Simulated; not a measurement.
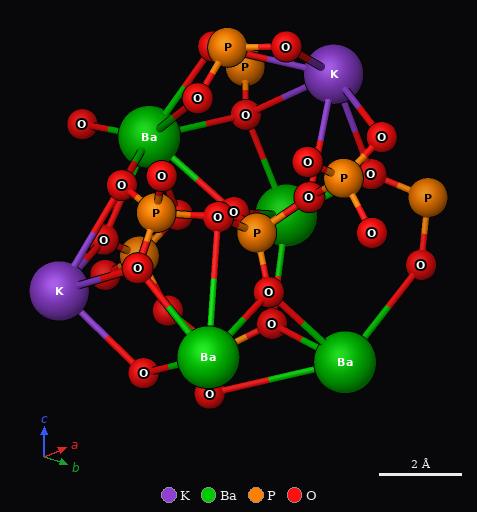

Starting structure of solid KBa2P5O15 (set up in Pc). A ball-and-stick model of the atoms within 5.0 Å of the atom that moves most (axes of the reduced cell), seen from a free direction. Lengths and directions refer to the drawn axes.

Computed with DFT, PBE, plane-wave PAW, default files, scalar-relativistic.

The input:
```yaml
crystal:
  lattice:
    - [8.646, 0.0, 0.0]
    - [0.0, 7.329, 0.0]
    - [-8.5225399361, 0.0, 10.763922435]
  atoms:
    - { symbol: K, position: [0.06622, 0.35452, 0.12038] }
    - { symbol: K, position: [0.06622, 0.64548, 0.62038] }
    - { symbol: Ba, position: [0.66041, 0.87291, 0.91089] }
    - { symbol: Ba, position: [0.66041, 0.12709, 0.41089] }
    - { symbol: Ba, position: [0.25, 0.83795, 0.0] }
    - { symbol: Ba, position: [0.25, 0.16205, 0.5] }
    - { symbol: P, position: [0.15733, 0.90007, 0.22807] }
    - { symbol: P, position: [0.15733, 0.09993, 0.72807] }
    - { symbol: P, position: [0.82836, 0.84347, 0.24228] }
    - { symbol: P, position: [0.82836, 0.15653, 0.74228] }
    - { symbol: P, position: [0.4459, 0.34024, 0.10239] }
    - { symbol: P, position: [0.4459, 0.65976, 0.60239] }
    - { symbol: P, position: [0.8679, 0.44904, 0.30583] }
    - { symbol: P, position: [0.8679, 0.55096, 0.80583] }
    - { symbol: P, position: [0.47997, 0.64911, 0.40095] }
    - { symbol: P, position: [0.47997, 0.35089, 0.90095] }
    - { symbol: O, position: [0.66052, 0.7598, 0.45006] }
    - { symbol: O, position: [0.66052, 0.2402, 0.95006] }
    - { symbol: O, position: [0.88336, 0.3755, 0.41093] }
    - { symbol: O, position: [0.88336, 0.6245, 0.91093] }
    - { symbol: O, position: [0.4796, 0.4482, 0.3915] }
    - { symbol: O, position: [0.4796, 0.5518, 0.8915] }
    - { symbol: O, position: [0.39046, 0.7115, 0.47268] }
    - { symbol: O, position: [0.39046, 0.2885, 0.97268] }
    - { symbol: O, position: [0.30002, 0.7359, 0.26266] }
    - { symbol: O, position: [0.30002, 0.2641, 0.76266] }
    - { symbol: O, position: [0.05852, 0.9473, 0.09486] }
    - { symbol: O, position: [0.05852, 0.0527, 0.59486] }
    - { symbol: O, position: [0.002, 0.8009, 0.2336] }
    - { symbol: O, position: [0.002, 0.1991, 0.7336] }
    - { symbol: O, position: [0.64398, 0.8527, 0.11164] }
    - { symbol: O, position: [0.64398, 0.1473, 0.61164] }
    - { symbol: O, position: [0.83416, 0.6615, 0.30753] }
    - { symbol: O, position: [0.83416, 0.3385, 0.80753] }
    - { symbol: O, position: [0.03184, 0.4123, 0.30232] }
    - { symbol: O, position: [0.03184, 0.5877, 0.80232] }
    - { symbol: O, position: [0.42006, 0.1735, 0.15258] }
    - { symbol: O, position: [0.42006, 0.8265, 0.65258] }
    - { symbol: O, position: [0.88284, 0.9966, 0.32852] }
    - { symbol: O, position: [0.88284, 0.0034, 0.82852] }
    - { symbol: O, position: [0.67462, 0.3897, 0.17551] }
    - { symbol: O, position: [0.67462, 0.6103, 0.67551] }
    - { symbol: O, position: [0.26382, 0.0497, 0.31986] }
    - { symbol: O, position: [0.26382, 0.9503, 0.81986] }
    - { symbol: O, position: [0.34084, 0.5059, 0.09407] }
    - { symbol: O, position: [0.34084, 0.4941, 0.59407] }
kpoints:
  mp_grid: { grid: [4, 4, 3] }
scf:
  occupations: { method: fermi_dirac, width: 0.02 }
hamiltonian:
  xc: pbe
  pseudopotentials: { kind: paw }
output:
  forces: true
  stress: true
  populations: true
  efg:
    quadrupole_moments_barn: { K: 0.0603, Ba: 0.236, O: -0.02558 }
    contact_densities: true
relax:
  f_tol: 0.02
  max_steps: 60
```

Command:
```bash
dft run input.yaml --threads 4 --pin off --max-ram 8192MiB --backend cpu --events-out ev --progress --plain --runs-dir out
```

**Predict the outcome.**

The largest moves, 0.079 Å, are those of O39 and O40. O40 goes roughly along [−2 0 −1]. Largest moves by element: O 0.079 Å, K 0.059 Å, P 0.046 Å, Ba 0.043 Å. The lattice vectors keep their values. Among the contacts that change: K1–O37 3.104 → 3.206 Å, Ba6–O26 3.437 → 3.363 Å, K1–O20 3.007 → 2.965 Å, P11–O24 1.576 → 1.617 Å. Bond angles that change, for instance: P10–O34–P14 139.2° → 135.5°, Ba6–O26–P16 134.5° → 137.5°, K1–O18–Ba3 107.3° → 110.2°. The space group stays Pc (No. 7). Over 8 geometry steps the energy falls by 12.2 meV per atom. Largest force component: 1.7 eV/Å at the start, 0.019 eV/Å at the end.

After the run, drawn alike:

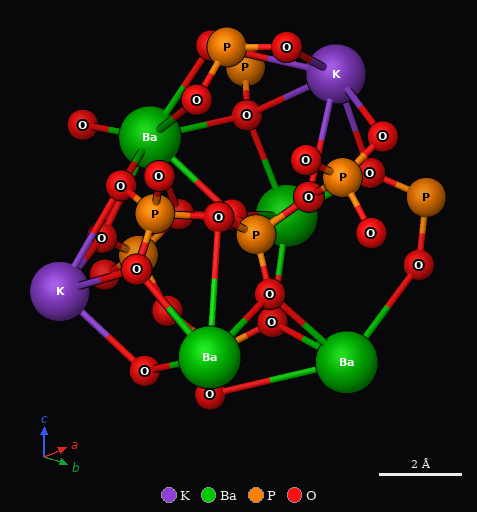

The run behind this (46 atoms in its input) took 13 min (wall time) on 4 threads of Arm Neoverse V1. The host was shared, and the program was a development build.
